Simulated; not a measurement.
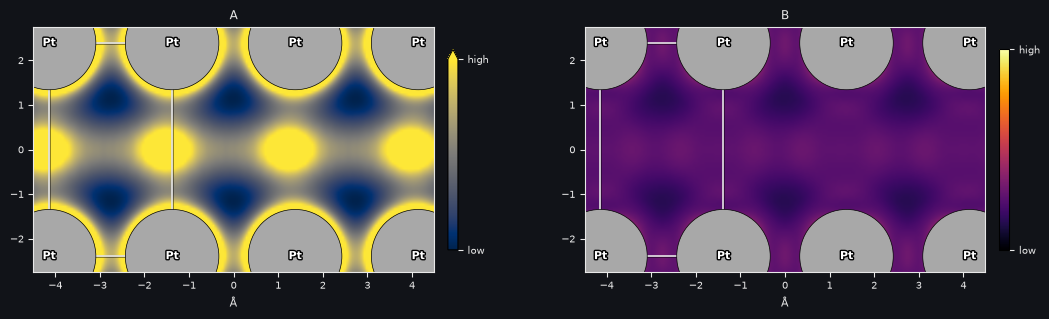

Pt: 2 fields on the (001) plane of the conventional cell, with unlabelled colour scales. Grey discs cover the atomic cores.

Space group P2₁/m; a cell that goes back to a database of computed crystals (as listed there, or changed since), not necessarily the ambient phase; not relaxed (largest force 0.5 eV/Å); computed pressure about 4 GPa in this cell.

Level of theory: DFT PBE, scalar-relativistic, plane waves, PAW.

Question: Which field does each panel show? The fields are: electron localisation function and valence pseudo-density.

Answer: Panel A: valence pseudo-density. Panel B: electron localisation function. From the grid: Pt–Pt (2.76 Å): the density is about 0.39 e/Å³ at the midpoint; the ELF is about 0.30 at the midpoint; no localised pair shows between them.

The PBE single point behind this (2 atoms in its input) took 34 s on one thread of Arm Neoverse V1. The host was shared, so the time is rough. The program was a development build.
